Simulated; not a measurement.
# SnO$_{2}$: geometry relaxation (part 2 of 2)

Continued. System: SnO$_{2}$ (P4₂/mnm, 6 atoms in the cell). Method: DFT PBE+D3(BJ), scalar-relativistic, plane waves, PAW, no spin polarisation; cutoff 420 eV, 6×6×8 k-mesh, Gaussian smearing of 0.02 eV. The structure derives from an entry of the Crystallography Open Database.

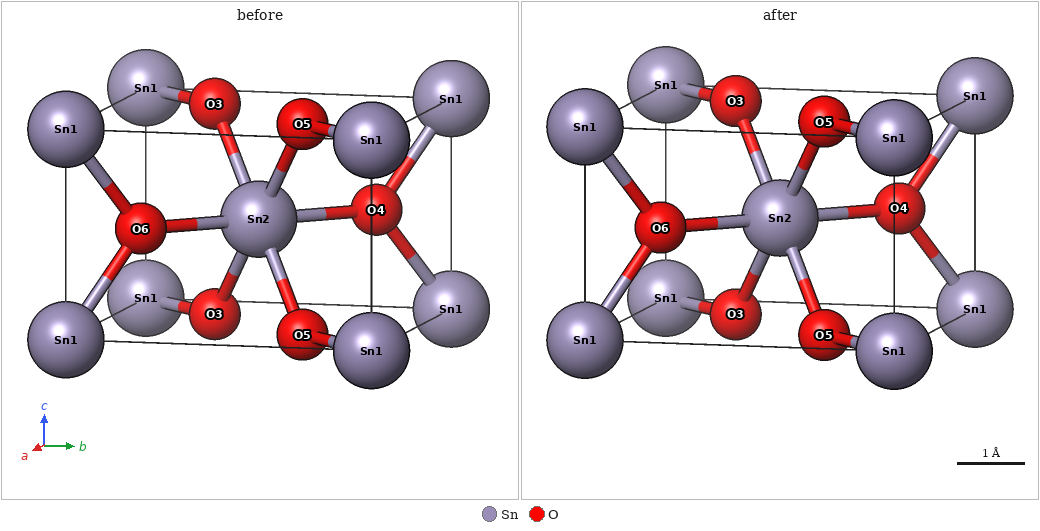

Before (left) and after (right) the relaxation, at one scale (ball-and-stick view of the cell of the calculation, seen slightly off an axis). The largest moves relative to the cell, 0.004 Å, are those of O3, O4, O5 and O6. Sn stays in place. The volume changes by +3.8 %, with a = b 4.737 → 4.793 Å (+1.2 %), c 3.186 → 3.230 Å (+1.4 %). Among the contacts that change: Sn1–O3 2.048 → 2.076 Å, Sn1–O4 2.058 → 2.082 Å. The space group stays P4_2/mnm (No. 136). Over 5 geometry steps the energy falls by 62.6 meV per cell of the calculation. Largest force component: 0.029 eV/Å at the start, 0.00019 eV/Å at the end. Pressure: 7.70 GPa at the start and 0.01 GPa at the end. The energy change given includes the shifts at the re-selections in mid-walk, which come without any move. A last SCF at the same geometry on a re-selected plane-wave basis shifts the energy by −0.5 meV per cell of the calculation. (Atoms are counted from 1 in the order of the input.)

```
basis re-selected at this cell: Δ(F+E_penalty+E_count) = -4.598e-4 eV, ΔP = +0.006 GPa vs the last step (what re-selecting the basis moved, of the pressure what is left beyond the Pulay correction that the steps carried, after the strain that the cell walked since its last selection, with what the two solves' SCF thresholds leave and, on support functions, any second-order correction that the steps lacked; it is no measure of the basis error at this ecutwfc). This SCF's stress stands 1.99e-2 GPa from its target on what of the cell is left free (relax.cell.stress_tol is 5.00e-2 GPa) and its largest allowed force component is 1.89e-4 eV/Å (relax.f_tol is 5.00e-3 eV/Å): within both
SCF converged after 5 iterations
Free energy (F): -14319.247844 eV
Harris-Foulkes:  -14319.247844 eV  (|F-HF|=1.82e-11)
Internal energy: -14319.247844 eV  (E = F + TS)
E sigma→0 (E₀):  -14319.247844 eV
Fermi energy:    9.404824 eV
--- Per-component energies (eV) ---
  E_band       = -142.262472
  E_kinetic    = 1080.055072
  E_local      = -2926.858620  (includes V_loc(G=0)·N_el)
  E_nonlocal   = 134.131277
  E_hartree    = 1511.397232
  E_xc         = -1053.719436
  E_vxc        = -562.334281  (∫ρ·V_xc dr)
  E_paw        = -8928.968831  (= ΣΔE_a)
  E_vpaw       = -890.060320  (= ΣTr[D̂ρ^β])
  E_aug_tail   = 0.009948  (compensation charges beyond the density's cutoff)
  E_ewald      = -4134.004591
  E_disp       = -1.289894  (pairwise vdW)
  E_smearing   = -0.000000  (= −TS)
  E_closure    = -0.000000  (closes the sum)
  Σ components = -14319.247844   (vs F -14319.247844, Δ=0.00e0)
--- Forces (eV/Å), atoms counted from 1 ---
  atom   1  Sn     0.00000000    -0.00000000     0.00000000
  atom   2  Sn     0.00000000     0.00000000     0.00000000
  atom   3  O      0.00018911     0.00018911     0.00000000
  atom   4  O     -0.00018911     0.00018911     0.00000000
  atom   5  O     -0.00018911    -0.00018911     0.00000000
  atom   6  O      0.00018911    -0.00018911     0.00000000
  max |Σ_I F_I| component: 0.00e0 eV/Å
--- Stress (GPa, compression-positive) ---
        0.019857       0.000000       0.000000
        0.000000       0.019857       0.000000
        0.000000       0.000000       0.005133
  P = ⅓ Tr σ = 0.0149 GPa (0.149 kbar)
--- Band table (eV; the first three rows and the last of 50) ---
  k-point 0: bands = ["-12.0757", "-11.3705", "-11.1619", "-11.1359", "-11.1359", "-11.0669", "-11.0290", "-10.9541", "-10.9223", "-10.9223", "-9.7545", "-7.9997", "-7.9997", "-6.3782", "0.9676", "5.0480", "5.0480", "5.1458", "6.0192", "7.0098", "7.0436", "7.7323", "7.7323", "8.2412", "8.2412", "8.9862", "9.8235", "14.8191", "15.1222", "15.1222", "19.2052", "19.2875"]
  k-point 1: bands = ["-12.0088", "-11.2982", "-11.2622", "-11.2622", "-11.1370", "-11.0778", "-11.0237", "-10.9546", "-10.9399", "-10.9399", "-9.6686", "-7.7862", "-7.7862", "-6.4868", "0.9650", "5.0168", "5.1833", "5.1833", "5.9940", "6.1189", "6.9153", "7.1910", "7.1910", "8.2651", "8.2651", "8.8634", "10.8193", "15.1056", "15.7517", "15.7517", "18.2419", "20.2241"]
  k-point 2: bands = ["-11.8335", "-11.5271", "-11.5271", "-11.1901", "-11.0705", "-11.0672", "-11.0097", "-10.9740", "-10.9740", "-10.9569", "-9.3797", "-7.3076", "-7.3076", "-6.8271", "1.0112", "4.4119", "4.8412", "5.5041", "5.5041", "6.2252", "6.2252", "6.4094", "6.4667", "8.1670", "8.1670", "8.5166", "12.4111", "15.5145", "17.1442", "17.1442", "17.6354", "20.4660"]
  k-point 49: bands = ["-11.8446", "-11.8446", "-11.4232", "-11.4232", "-11.0203", "-11.0203", "-10.9697", "-10.9697", "-10.9296", "-10.9296", "-7.9695", "-7.9695", "-6.7446", "-6.7446", "1.1738", "1.1738", "4.1446", "4.1446", "6.4594", "6.4594", "6.5904", "6.5904", "8.0635", "8.0635", "8.1955", "8.1955", "13.4944", "13.4944", "17.7171", "17.7171", "19.6761", "19.6761"]
--- Relaxed structure (6 steps of the walk, 6 accepted, 2 SCFs on fresh bases) ---
  F+E_penalty+E_count = -14319.24784407 eV   max|allowed force component| = 1.891e-4 eV/Å   (the final SCF, on the basis selected at the relaxed cell)
  cell:  # Å, volume = 74.2152 Å³
    - [4.7933846297061615, -1.717284468915663e-35, 0.0]
    - [-1.717284468915663e-35, 4.7933846297061615, 0.0]
    - [0.0, 0.0, 3.230044926210983]
  atoms:
    - { symbol: Sn, position: [-7.628752871580834e-21, 1.6211099852109358e-20, 0.0] }
    - { symbol: Sn, position: [0.5, 0.5, 0.5] }
    - { symbol: O, position: [0.30621056246844536, 0.30621056246844536, 0.0] }
    - { symbol: O, position: [0.19378943753155464, 0.8062105624684455, 0.5] }
    - { symbol: O, position: [0.6937894375315548, 0.6937894375315548, 0.0] }
    - { symbol: O, position: [0.8062105624684455, 0.19378943753155464, 0.5] }
```

## Trajectory as extended XYZ (Å, eV, eV/Å), 8 frames, from step=1 to step=8
```
6
Lattice="4.7374 0.0000 0.0000 0.0000 4.7374 0.0000 0.0000 0.0000 3.1864" Properties=species:S:1:pos:R:3:forces:R:3 step=1 energy=-14319.18482 pressure_GPa=7.70
Sn    0.0000    0.0000    0.0000    0.0000   0.0000   0.0000
Sn    2.3687    2.3687    1.5932    0.0000   0.0000   0.0000
O     1.4478    1.4478    0.0000   -0.0289  -0.0289   0.0000
O     0.9208    3.8165    1.5932    0.0289  -0.0289   0.0000
O     3.2895    3.2895    0.0000    0.0289   0.0289   0.0000
O     3.8165    0.9208    1.5932   -0.0289   0.0289   0.0000
6
Lattice="4.7833 0.0000 0.0000 0.0000 4.7833 0.0000 0.0000 0.0000 3.2330" Properties=species:S:1:pos:R:3:forces:R:3 step=2 energy=-14319.23236 pressure_GPa=0.26
Sn    0.0000    0.0000    0.0000    0.0000   0.0000   0.0000
Sn    2.3917    2.3917    1.6165    0.0000   0.0000   0.0000
O     1.4651    1.4651    0.0000   -0.0105  -0.0105   0.0000
O     0.9265    3.8568    1.6165    0.0105  -0.0105   0.0000
O     3.3182    3.3182    0.0000    0.0105   0.0105   0.0000
O     3.8568    0.9265    1.6165   -0.0105   0.0105   0.0000
6
Lattice="4.7919 0.0000 0.0000 0.0000 4.7919 0.0000 0.0000 0.0000 3.2271" Properties=species:S:1:pos:R:3:forces:R:3 step=3 energy=-14319.23185 pressure_GPa=-0.04
Sn    0.0000    0.0000    0.0000    0.0000   0.0000   0.0000
Sn    2.3960    2.3960    1.6135    0.0000   0.0000   0.0000
O     1.4660    1.4660    0.0000    0.0238   0.0238   0.0000
O     0.9300    3.8620    1.6135   -0.0238   0.0238   0.0000
O     3.3259    3.3259    0.0000   -0.0238  -0.0238   0.0000
O     3.8620    0.9300    1.6135    0.0238  -0.0238   0.0000
6
Lattice="4.7894 0.0000 0.0000 0.0000 4.7894 0.0000 0.0000 0.0000 3.2297" Properties=species:S:1:pos:R:3:forces:R:3 step=4 energy=-14319.23208 pressure_GPa=-0.00
Sn    0.0000    0.0000    0.0000    0.0000   0.0000   0.0000
Sn    2.3947    2.3947    1.6148    0.0000   0.0000   0.0000
O     1.4662    1.4662    0.0000    0.0054   0.0054   0.0000
O     0.9285    3.8609    1.6148   -0.0054   0.0054   0.0000
O     3.3232    3.3232    0.0000   -0.0054  -0.0054   0.0000
O     3.8609    0.9285    1.6148    0.0054  -0.0054   0.0000
6
Lattice="4.7899 0.0000 0.0000 0.0000 4.7899 0.0000 0.0000 0.0000 3.2293" Properties=species:S:1:pos:R:3:forces:R:3 step=5 energy=-14319.23206 pressure_GPa=-0.00
Sn    0.0000    0.0000    0.0000    0.0000   0.0000   0.0000
Sn    2.3949    2.3949    1.6146    0.0000   0.0000   0.0000
O     1.4665    1.4665    0.0000    0.0008   0.0008   0.0000
O     0.9284    3.8615    1.6146   -0.0008   0.0008   0.0000
O     3.3234    3.3234    0.0000   -0.0008  -0.0008   0.0000
O     3.8615    0.9284    1.6146    0.0008  -0.0008   0.0000
6
Lattice="4.7899 0.0000 0.0000 0.0000 4.7899 0.0000 0.0000 0.0000 3.2293" Properties=species:S:1:pos:R:3:forces:R:3 step=6 energy=-14319.24790 pressure_GPa=0.31
Sn    0.0000    0.0000    0.0000    0.0000   0.0000   0.0000
Sn    2.3949    2.3949    1.6146    0.0000   0.0000   0.0000
O     1.4665    1.4665    0.0000    0.0011   0.0011   0.0000
O     0.9284    3.8615    1.6146   -0.0011   0.0011   0.0000
O     3.3234    3.3234    0.0000   -0.0011  -0.0011   0.0000
O     3.8615    0.9284    1.6146    0.0011  -0.0011   0.0000
6
Lattice="4.7934 0.0000 0.0000 0.0000 4.7934 0.0000 0.0000 0.0000 3.2300" Properties=species:S:1:pos:R:3:forces:R:3 step=7 energy=-14319.24738 pressure_GPa=0.01
Sn    0.0000    0.0000    0.0000    0.0000   0.0000   0.0000
Sn    2.3967    2.3967    1.6150    0.0000   0.0000   0.0000
O     1.4678    1.4678    0.0000    0.0001   0.0001   0.0000
O     0.9289    3.8645    1.6150   -0.0001   0.0001   0.0000
O     3.3256    3.3256    0.0000   -0.0001  -0.0001   0.0000
O     3.8645    0.9289    1.6150    0.0001  -0.0001   0.0000
6
Lattice="4.7934 0.0000 0.0000 0.0000 4.7934 0.0000 0.0000 0.0000 3.2300" Properties=species:S:1:pos:R:3:forces:R:3 step=8 energy=-14319.24784 pressure_GPa=0.01
Sn    0.0000    0.0000    0.0000    0.0000   0.0000   0.0000
Sn    2.3967    2.3967    1.6150    0.0000   0.0000   0.0000
O     1.4678    1.4678    0.0000    0.0002   0.0002   0.0000
O     0.9289    3.8645    1.6150   -0.0002   0.0002   0.0000
O     3.3256    3.3256    0.0000   -0.0002  -0.0002   0.0000
O     3.8645    0.9289    1.6150    0.0002  -0.0002   0.0000
```

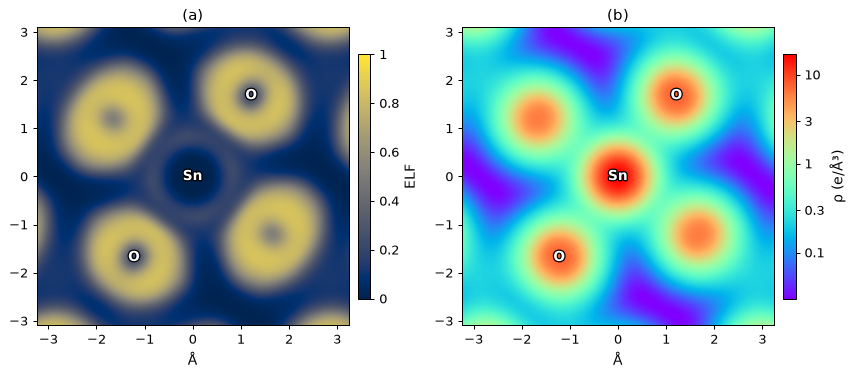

(a) ELF; (b) valence electron density on the (111) plane of the conventional cell. Atoms in the plane: Sn and O. Sn–O (2.08 Å): ρ at the midpoint is about 0.64 e/Å³; the ELF is about 0.25 at the midpoint. Away from the nuclei the density in this plane falls to 0.03 e/Å³ at its lowest. In a PAW calculation such maps are meaningful between the atoms, not at the nuclei.

The run was set up as follows.

## Input
```yaml
crystal:
  lattice:
    - [4.73735, 0.0, 0.0]
    - [0.0, 4.73735, 0.0]
    - [0.0, 0.0, 3.1864]
  atoms:
    - { symbol: Sn, position: [0.0, 0.0, 0.0] }
    - { symbol: Sn, position: [0.5, 0.5, 0.5] }
    - { symbol: O, position: [0.30562, 0.30562, 0.0] }
    - { symbol: O, position: [0.19438, 0.80562, 0.5] }
    - { symbol: O, position: [0.69438, 0.69438, 0.0] }
    - { symbol: O, position: [0.80562, 0.19438, 0.5] }
basis:
  ecutwfc: 420
kpoints:
  mp_grid: { grid: [6, 6, 8] }
hamiltonian:
  xc: pbe
  dispersion: d3bj
scf:
  occupations: { method: gaussian, width: 0.02 }
output:
  forces: true
  stress: true
  eigenvalues: true
  write_density: true
  write_potential: true
  elf: true
  volumetric_format: npy
relax:
  adjacent_minimum: "off"
  f_tol: 0.005
  max_steps: 80
  cell: { stress_tol: 0.05 }
```

Command:
```bash
dft run input.yaml --threads 4 --pin off --max-ram 10240MiB --backend cpu --events-out ev --progress --plain --runs-dir out
```

## Key numbers

| quantity | value |
| --- | --- |
| outcome | converged |
| space group (tolerance 0.01 Å) | P4₂/mnm (136) |
| electrons treated | 52 |
| free energy | −14319.2478 eV |
| Fermi energy | 9.405 eV |
| gap on the k-point mesh | 0.84 eV |
| pressure | 0.01 GPa |
| final volume | 74.22 Å³ |
| largest force (length of the vector) at the end | under 0.001 eV/Å |
| final cell | a = 4.793 Å, b = 4.793 Å, c = 3.230 Å, α = 90.00°, β = 90.00°, γ = 90.00° |
| hardware | 4 threads of Arm Neoverse V1, 24 GiB of memory available, shared host |
| wall time | 16 s (CPU time 59 s) |
| peak memory | 0.45 GiB |
